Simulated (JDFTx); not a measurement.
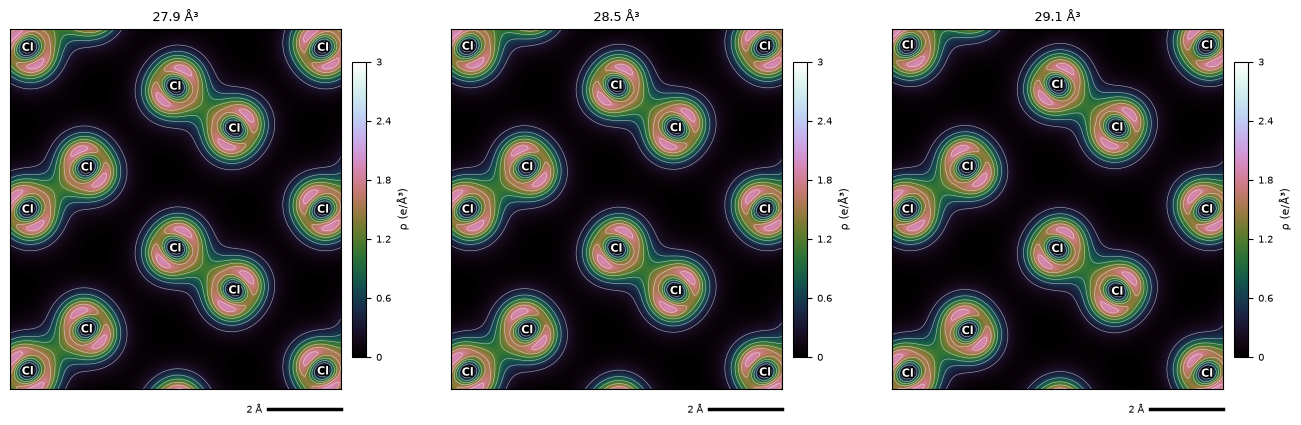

Cl. The valence electron density of cells scaled evenly to different volumes (given per atom above each panel), on the (110) plane of each (indices in the axes of the cell below), at one length scale and on one colour scale.

Method: Kohn-Sham DFT of a periodic cell, PBEsol, PseudoDojo-SR-PBEsol-0.4.1-standard in JDFTx 1.7.0 (patched build).

Core electrons are replaced by pseudopotentials, and the valence fields are smoothed inside the atomic spheres.

The largest cell:

```xyz
4
Lattice="3.2067 -2.2941 0.0000 3.2067 2.2941 0.0000 0.0000 0.0000 8.3710" Properties=species:S:1:pos:R:3 pbc="T T T"
Cl    3.2067    0.5965    3.3484
Cl    3.2067    1.6977    7.5339
Cl    3.2067   -0.5965    5.0226
Cl    3.2067   -1.6977    0.8371
```

| volume (Å³/atom) | Cl–Cl contact in the plane (Å) | ρ at its midpoint (e/Å³) | pressure (GPa) | gap on the mesh (eV) | 
| --- | --- | --- | --- | --- |
| 27.89 | 1.989 | 1.113 | 0.2 | 2.55 | 
| 28.47 | 2.003 | 1.083 | −0.4 | 2.48 | 
| 29.05 | 2.016 | 1.055 | −0.9 | 2.41 | 
| 30.21 | 2.043 | ? | ? | ? | 
| 30.79 | 2.056 | 0.975 | −2.2 | 2.20 | 

Estimate the missing row, and compare with the calculation.

Over the known rows ln ρ falls by 1.98 per Å of Cl–Cl distance (a least-squares line), which gives 1.000 e/Å³ at 2.043 Å; the calculation gives 1.000 e/Å³. For the pressure, a straight line in volume between the neighbouring rows gives −1.8 GPa; the calculation gives −1.8. For the gap on the mesh, a straight line in volume between the neighbouring rows gives 2.27 eV; the calculation gives 2.27.

Run times: 5 timed runs behind this (PBEsol equation of state; inputs of 4 atoms) took 2.4 to 2.9 min of wall time each (median 2.4 min), on one thread of Intel Xeon 6975P-C (Granite Rapids). Launch command: `jdftx -c 1 -i Cl.in -o Cl.out`. The hosts were shared, so the times are rough.
